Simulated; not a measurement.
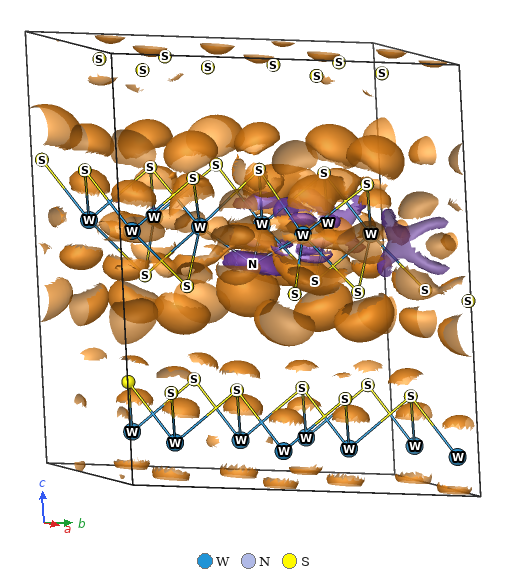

N on a sulfur site in WS2 (48-site supercell, charge −1 at the neutral defect's positions). Change of density from the neutral defect, for each electron added, positive where density is gained: orange surfaces at +0.003 and purple ones at −0.003 1/Å³, in the supercell (defect at the centre) seen slightly off an axis (the regions close to the nuclei are left out). Cores are masked to 1.0 Å (W), 0.6 Å (N) and 0.7 Å (S).

Host space group R3m; k mesh 2×1×1, Gaussian smearing of 0.05 eV; spin-polarised; the charge is compensated by a uniform background, with no correction for the cell's size. The N atom has relaxed 0.5 Å away from where it was put; distances are from its end position. Periodic copies of the defect are only 6.3 Å apart, so its states may overlap. The defect started at one place with small seeded moments; other sites and spin states weren't tried.

Computed with an electronic-structure code, DFT PBE, scalar-relativistic, plane waves, PAW.

Core electrons are frozen (PAW), so the fields are smoothed inside the atomic spheres.

Q: Where does the charge come from or go?

A: The map is the change of the whole density, so it holds the host's screening as well as the carrier: about 20 % of it stands above the even share that like atoms far from the site hold, and about 10 % lies on the four atoms within 2.1 Å of the site, out of 48. Shares are sums over atomic cells sized by the Bader volumes. Neither charge state keeps a moment in this calculation; in the one with an odd electron count both spins share partly filled bands, which isn't shown to be the ground state. The neutral cell has no gap at its Fermi level: its highest electrons sit in a partly filled band, so moments needn't be whole; PBE's narrow gaps, its spreading of carriers and the small cell can add to this.

Run times: 4.8 min (charged defect), 12 s (perfect supercell) and 4.8 min (neutral defect), on 4 threads of Arm Neoverse N1, on a shared host.
